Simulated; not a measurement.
**Single-point calculation, with input and output: TiO**

The run: single-point calculation of TiO (Pmn2₁, 4 atoms in the cell). Method and program: DFT PBEsol, scalar-relativistic, plane waves, PAW, PAW set soft_1, no spin polarisation.

The structure derives from an entry of the Crystallography Open Database. Figures and captions count atoms from 1; the log counts them from 0 in places.

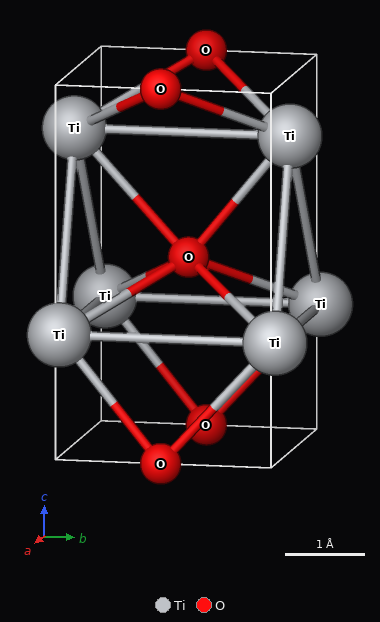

*The input geometry (ball-and-stick view of the cell of the calculation, seen slightly off an axis).*

Near neighbours in the crystal (not all of them lie inside the picture): Ti has 6 O at 2.08 to 2.19 Å and 8 Ti at 2.79 Å; O has 6 Ti at 2.08 to 2.19 Å.

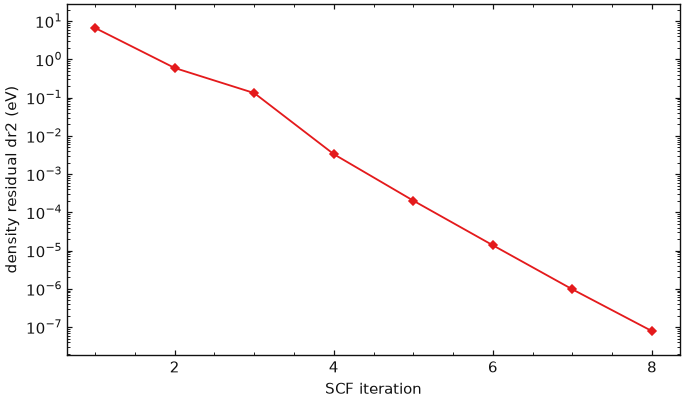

*Convergence of the self-consistent field: density residual dr2 against the SCF iteration.*

The residual falls at every step.

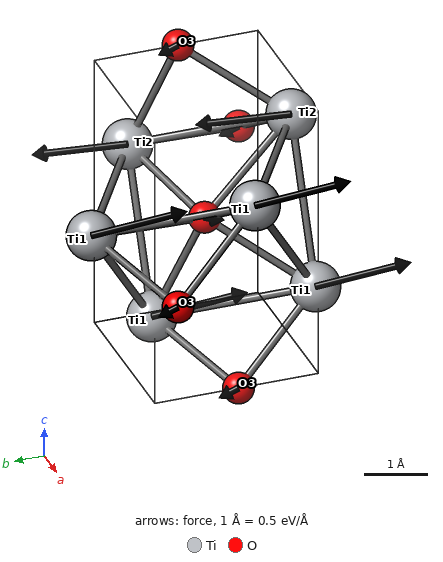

*Forces on the atoms as black arrows (ball-and-stick view of the cell of the calculation, seen at an oblique angle; atoms are numbered from 1 in the order of the input).*

The largest act on Ti1, Ti2 (0.83 eV/Å). The geometry is not a stationary point of this energy.

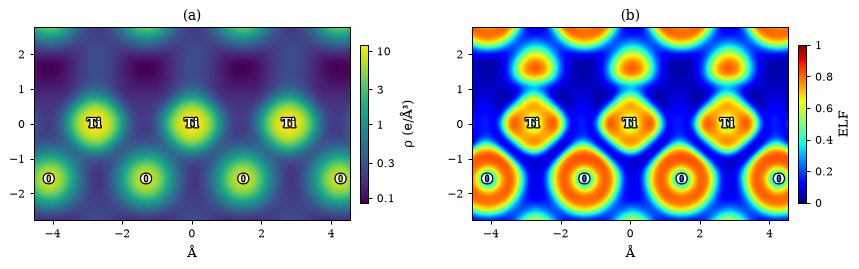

*(a) valence pseudo-density; (b) ELF on the (100) plane of the conventional cell.*

Ti–O (2.08 Å): ρ at the midpoint is about 0.51 e/Å³; the ELF is about 0.15 at the midpoint; no shared pair; the contact is polar. Ti–Ti (2.79 Å): ρ at the midpoint is about 0.2 e/Å³; the ELF is about 0.15 at the midpoint; no localised pair between them. Ti–O (2.19 Å): ρ is about 0.39 e/Å³ halfway; the ELF is about 0.10 at the midpoint; no shared pair; the contact is polar. Away from the nuclei the density in this plane falls to 0.09 e/Å³ at its lowest. The strong features right at Ti lie inside the PAW spheres (semicore, d or f shells) and say nothing about bonding. The fields are those of the smooth PAW valence density.

The input and output of the run follow.

**Input file**
```yaml
crystal:
  lattice:
    - [-2.788597999, 0.0, 0.0]
    - [0.0, 0.0, -2.7937580332]
    - [0.0, -4.8299934161, 0.0]
  atoms:
    - { symbol: Ti, position: [1.0, 0.0181833929, 0.3333333333] }
    - { symbol: Ti, position: [0.5, -0.0181833929, 0.8333333333] }
    - { symbol: O, position: [0.0, 0.4884898858, 0.0] }
    - { symbol: O, position: [0.5, 0.5115101142, 0.5] }
basis:
  ecutwfc: 520.0
kpoints:
  mp_grid: { grid: [16, 16, 10] }
hamiltonian:
  xc: pbesol
  pseudopotentials: { kind: paw, paw: { folder: soft_1 } }
scf:
  occupations: { method: gaussian, width: 0.15 }
output:
  forces: true
  stress: true
  eigenvalues: true
  write_density: true
  write_potential: true
  elf: true
  volumetric_format: npy
```

Run as:
```bash
dft run input.yaml --threads 4 --pin off --max-ram 8192MiB --backend cpu --events-out ev --progress --plain --runs-dir out
```

**Output**
```
Warning: [file] the record states the generating functional pbe (its physics header spells it `PBE`), which answers neither for hamiltonian.xc's functional nor for the pbesol family's — results may be inconsistent (PPs are generated against a specific XC)
Warning: [file] the record states the generating functional pbe (its physics header spells it `PBE`), which answers neither for hamiltonian.xc's functional nor for the pbesol family's — results may be inconsistent (PPs are generated against a specific XC)
Engine: dft, x86_64-unknown-linux-gnu
Pseudopotentials: kind: paw
Pseudopotential: Ti, paw, valence charge 12, recommended cutoff 420 eV (normal), [file]
Pseudopotential: O, paw, valence charge 6, recommended cutoff 420 eV (normal), [file]
Functional definition: PBEsol
  exchange = pbesol_x
  correlation = pbesol_c
Crystal: 4 atoms, lattice volume = 37.629 Å³
Basis set: ecut = 520 eV, 1033 PW (Γ), exchange–correlation on 48×48×72 points (8 copies of the dense FFT grid, shifted against one another)
Bands: 22, of which v1, the nominal top of the filled ones, is band 18 counted from 1 (17 counted from 0)
Symmetry: 4 space group operations
Space group: Pmn21 (ITA 31), of the structure as read, at distance tolerance 3.4e-5 Å
k-points: 486 of 2560 (time reversal used)
Non-local potential: Ti, projectors of the file, l = 0: 3, l = 1: 2, l = 2: 3, l = 3: 1
Non-local potential: O, projectors of the file, l = 0: 2, l = 1: 2, l = 2: 1
PAW form: soft (Blöchl's): semilocal exchange-correlation on the pseudo side does not see the compensation charge
PAW frozen core: Ti, regenerated for the run's functional, and the local potential with it (the file was generated under x = pbe(κ = 0.804, μ = 0.2195149727645171), c = pbe(β = 0.06672455060314922))
PAW frozen core: O, regenerated for the run's functional, and the local potential with it (the file was generated under x = pbe(κ = 0.804, μ = 0.2195149727645171), c = pbe(β = 0.06672455060314922))
PAW one-centre angular grid: Ti, 590 points (default); XC on 64 Gauss nodes
PAW one-centre angular grid: O, 110 points (default); XC on 64 Gauss nodes
Initial density: superposition of atomic densities (chi_scale 0.1, normalization cell, long waves kept (reshape's long-wave potential 0.00 eV rms))
Initial wavefunctions: pseudopotential atomic-orbital guess
Functional: x = pbesol(κ = 0.804, μ = 0.12345679012345678), c = pbesol(β = 0.046)
SCF iter   1: F=—  HF=-6076.040456 eV  |F-HF|=—  |Δ(HF+E_count)|=         —  Δρ=1.35e-1  dr2=6.60e0  ethr=3.10e-3  ⟨swp⟩=4.5  Hψ=39210  notcnv=0
preconditioner: auto → Kerker (q_TF=auto, 2.708 Å⁻¹)  [metal: Δε(μ)=0.022 eV  Ē_g=9.015 eV  σ=0.150 eV  W_gap=0.08  n_scr=16 (ndim 8)  ℏωp=27.1 eV  f_vac=0.000  D(μ)=0.23/eV (n_scr^D=0)]
SCF iter   2: F=—  HF=-6074.893100 eV  |F-HF|=—  |Δ(HF+E_count)|=    1.15e0  Δρ=3.77e-2  dr2=5.94e-1  ethr=3.10e-3  ⟨swp⟩=2.3  Hψ=21412  notcnv=0
SCF iter   3: F=—  HF=-6074.846478 eV  |F-HF|=—  |Δ(HF+E_count)|=   4.66e-2  Δρ=1.84e-2  dr2=1.31e-1  ethr=1.65e-3  ⟨swp⟩=2.0  Hψ=16494  notcnv=0
SCF iter   4: F=—  HF=-6074.818756 eV  |F-HF|=—  |Δ(HF+E_count)|=   2.77e-2  Δρ=3.17e-3  dr2=3.31e-3  ethr=3.64e-4  ⟨swp⟩=2.4  Hψ=16774  notcnv=0
SCF iter   5: F=—  HF=-6074.819001 eV  |F-HF|=—  |Δ(HF+E_count)|=   2.45e-4  Δρ=7.36e-4  dr2=2.01e-4  ethr=9.20e-6  ⟨swp⟩=2.3  Hψ=19706  notcnv=0
SCF iter   6: F=—  HF=-6074.818976 eV  |F-HF|=—  |Δ(HF+E_count)|=   2.44e-5  Δρ=2.00e-4  dr2=1.37e-5  ethr=5.57e-7  ⟨swp⟩=2.5  Hψ=17129  notcnv=0
SCF iter   7: F=—  HF=-6074.818927 eV  |F-HF|=—  |Δ(HF+E_count)|=   4.97e-5  Δρ=4.99e-5  dr2=9.64e-7  ethr=3.82e-8  ⟨swp⟩=2.2  Hψ=15520  notcnv=0
SCF iter   8: F=-6074.818926 eV  HF=-6074.818926 eV  |F-HF|=5.97e-8  |Δ(HF+E_count)|=   2.01e-7  Δρ=1.60e-5  dr2=7.80e-8  ethr=2.78e-10  ⟨swp⟩=9.4  Hψ=73837  notcnv=0
SCF 1 converged in 8 iterations: F = -6074.818926 eV  dr2 = 7.80e-8
  greatest PAW one-centre occupation: 0.998 electrons in one spin orbital (limit 2), on the Ti atom at site 1 (counted from 0), in its partial waves of l = 0
SCF converged after 8 iterations
Free energy (F): -6074.818926 eV
Harris-Foulkes:  -6074.818926 eV  (|F-HF|=5.97e-8)
Internal energy: -6074.817740 eV  (E = F + TS)
E sigma→0 (E₀):  -6074.818333 eV
Entropy (-TS):   -0.001187 eV (-0.297 meV/atom)
Fermi energy:    17.360294 eV
--- Per-component energies (eV) ---
  E_band       = -184.452574
  E_kinetic    = 905.769432
  E_local      = -1879.778806  (includes V_loc(G=0)·N_el)
  E_nonlocal   = 231.464998
  E_hartree    = 733.954814
  E_xc         = -375.279108
  E_vxc        = -476.168583  (∫ρ·V_xc dr)
  E_paw        = -2348.974227  (= ΣΔE_a)
  E_vpaw       = -433.658247  (= ΣTr[D̂ρ^β])
  E_aug_tail   = 0.000354  (compensation charges beyond the density's cutoff)
  E_ewald      = -3342.324541
  E_core_change = 0.349345  (= ΣΔE_core)
  E_smearing   = -0.001187  (= −TS)
  E_closure    = -0.000000  (closes the sum)
  Σ components = -6074.818926   (vs F -6074.818926, Δ=0.00e0)
--- Forces (eV/Å), atoms counted from 1 ---
  atom   1  Ti    -0.00000000    -0.06253002     0.82417719
  atom   2  Ti    -0.00000000    -0.06253002    -0.82417719
  atom   3  O      0.00000000     0.06253050    -0.17395285
  atom   4  O      0.00000000     0.06253050     0.17395285
  max |Σ_I F_I| component: 9.55e-7 eV/Å
--- Stress (GPa, compression-positive) ---
        0.077826      -0.000000      -0.000000
       -0.000000       1.225185      -0.000000
       -0.000000      -0.000000       0.554052
  P = ⅓ Tr σ = 0.6190 GPa (6.190 kbar)
--- Band table (eV; the first three rows and the last of 486) ---
  k-point 0: bands = ["-40.0923", "-39.9405", "-16.9506", "-16.3656", "-16.2336", "-16.1821", "-15.9919", "-15.9858", "-4.6665", "-3.2740", "8.1691", "10.6908", "11.5656", "11.5962", "11.8386", "11.8616", "14.3373", "14.8124", "19.0355", "19.0644", "19.1121", "19.1313"]
  k-point 1: bands = ["-40.0886", "-39.9442", "-16.9287", "-16.3624", "-16.2369", "-16.1773", "-16.0171", "-15.9907", "-4.6328", "-3.3092", "8.2312", "10.7101", "11.4727", "11.5763", "11.8054", "11.8577", "14.3905", "14.8499", "18.9991", "19.0644", "19.1626", "19.2448"]
  k-point 2: bands = ["-40.0780", "-39.9552", "-16.8648", "-16.3530", "-16.2467", "-16.1636", "-16.0895", "-16.0049", "-4.5351", "-3.4108", "8.4145", "10.7528", "11.1543", "11.6063", "11.7111", "11.8454", "14.5395", "14.9497", "18.8508", "19.0813", "19.0841", "19.2396"]
  k-point 485: bands = ["-39.8665", "-39.8665", "-16.8332", "-16.8332", "-16.7441", "-16.7441", "-16.1098", "-16.1098", "-3.4367", "-3.4367", "9.1530", "9.1530", "9.2982", "9.2982", "10.5520", "10.5520", "16.6427", "16.6427", "19.2422", "19.2422", "20.4312", "20.4312"]
```

**Summary**

```csv
quantity,value
outcome,converged
space group (tolerance 0.01 Å),Pmn2₁ (31)
electrons treated,36
free energy,−6074.8189 eV
Fermi energy,17.360 eV
gap on the k-point mesh,none (metallic)
pressure,0.62 GPa
largest force (length of the vector),0.827 eV/Å
hardware,"4 threads of AMD EPYC (Zen 3), 32 GiB of memory available, shared host"
wall time,25 s (CPU time 93 s)
peak memory,0.8 GiB
```

**Remarks**

Warnings of the run: the PAW datasets were made with another functional.
